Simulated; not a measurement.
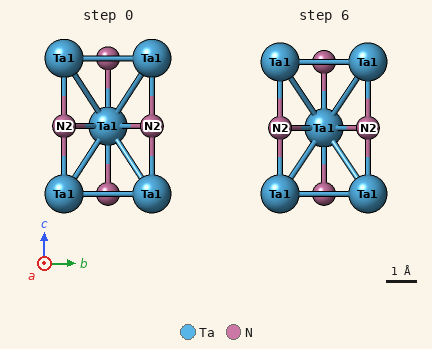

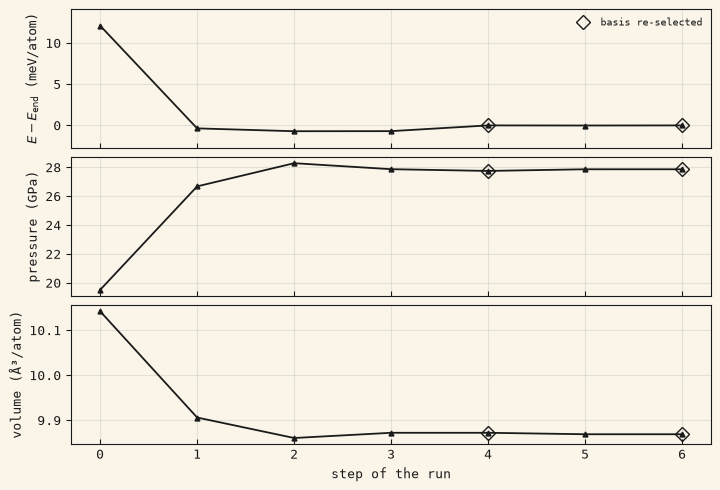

First and last geometry of a relaxation of solid TaN (set up in I4/mmm), with the history of the run. Style: ball-and-stick. Shown: the conventional cell (2 times the calculation's cell), along the a axis. Lengths and directions refer to the drawn axes.

Case: film's bulk on the substrate's plane, third vector and atoms relaxed.

Method: DFT PBEsol, scalar-relativistic, plane waves, PAW. (plane-wave cutoff 420 eV; k-point mesh 12 × 12 × 15; occupations gaussian; smearing width 0.1 eV; no spin polarisation; cell relaxed at fixed a, b, gamma; force threshold 0.01 eV/Å; at most 50 steps)

**What do the curves and the structures tell?**

It converged. The energy falls by 12.1 meV per atom in 4 accepted moves (6 points after the start). All forces vanish by symmetry, so only the cell relaxes. Pressure: 19.52 GPa at the start and 27.87 GPa at the end. At 2 points the geometry stayed and the basis and grid were re-selected for the new cell (energy shift of 0.7 meV per atom at most each time). No atom moves by more than 0.005 Å relative to the cell. The drawn cell changes as follows: a = b unchanged at 2.973 Å, c 4.591 → 4.467 Å (−2.7 %); the volume changes by −2.7 %. Near-neighbour distances that change, for instance: Ta1–N2 2.296 → 2.234 Å, Ta1–Ta1 3.113 → 3.068 Å. The space group, which depends on the tolerance, stays I4/mmm (No. 139). Cost: 31 s on 2 threads of Arm Neoverse V2, with other jobs on the host, peak memory 0.45 GiB.

| step | E − E(0), meV/atom | pressure, GPa | volume, Å³/atom | note |
| --- | --- | --- | --- | --- |
| 0 | 0.00 | 19.52 | 10.142 |  |
| 1 | -12.49 | 26.69 | 9.906 |  |
| 2 | -12.83 | 28.29 | 9.861 |  |
| 3 | -12.82 | 27.88 | 9.872 |  |
| 4 | -12.12 | 27.75 | 9.872 | same geometry, new basis |
| 5 | -12.14 | 27.87 | 9.869 |  |
| 6 | -12.12 | 27.87 | 9.869 | same geometry, new basis |
